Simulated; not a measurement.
System: AlGaN₂, space group P3m1 (No. 156).

Starting cell:
```xyz
4
Lattice="3.1453 0.0000 0.0000 -1.5726 2.7239 0.0000 0.0000 0.0000 5.0969" Properties=species:S:1:pos:R:3 pbc="T T T"
Al    0.0000    0.0000    5.0931
Ga    1.5726    0.9080    2.5340
N     1.5726    0.9080    0.5699
N     0.0000    0.0000    3.2017
```

Method: all atoms of one element of a crystal moved along a line, all else fixed, by plane-wave density functional theory with PAW datasets, free energies less that of the undisturbed cell; scalar-relativistic. Level: PBEsol, no spin polarisation.

- wave cutoff: 420 eV
- k mesh: 9×9×6
- occupations: Gaussian
- smearing width: 0.05 eV
- k shift: (0, 0, 0) (mesh steps)
- start: as given
- moved element: N
- direction: (−0.8258, −0.4768, −0.3012) (Cartesian unit vector)

Describe the result: the energy change and force along the direction (sum over moved atoms) against displacement. The displacement takes the values −0.20, −0.15, −0.10, 0.00, 0.05, 0.15, 0.20 Å.

The energy rises on both sides of the starting structure, which is therefore a minimum along this path. The energy change is 0.4856 eV/cell at displacement −0.20 Å and 0.6220 eV/cell at 0.20 Å; the lowest computed point is at displacement 0.00 Å (0.0000 eV/cell). The force along the direction (sum over moved atoms) falls from 4.6 eV/Å at displacement −0.20 Å to −6.7 eV/Å at 0.20 Å, and changes sign near 0.00 Å. The harmonic force constant k (E = k x²/2 near the start) is 27 eV/Å².

| displacement (Å) | energy change (eV/cell) | force along the direction (sum over moved atoms) (eV/Å) |
| --- | --- | --- |
| −0.20 | 0.4856 | 4.6 |
| −0.15 | 0.2807 | 3.6 |
| −0.10 | 0.1286 | 2.5 |
| 0.00 | 0.0000 | 0.0 |
| 0.05 | 0.0343 | −1.4 |
| 0.15 | 0.3357 | −4.7 |
| 0.20 | 0.6220 | −6.7 |

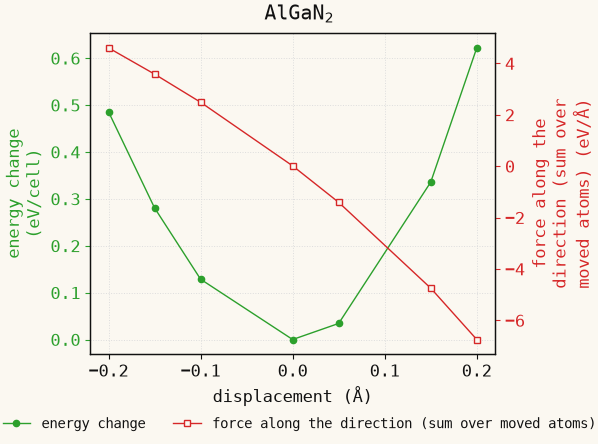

Keep in mind: odd k mesh can miss points on the zone edge; reference crystal is not relaxed.

Timing: 7 of the runs behind this (PBEsol single point; inputs of 4 atoms) took 2.5 to 5.2 s of wall time each (median 3.8 s), on one thread (processor not recorded). Launch command: `dft run input.yaml --threads 1 --pin off --max-ram 1228MiB --backend cpu --events-out ev --progress --plain --runs-dir out`. The program was a development build.
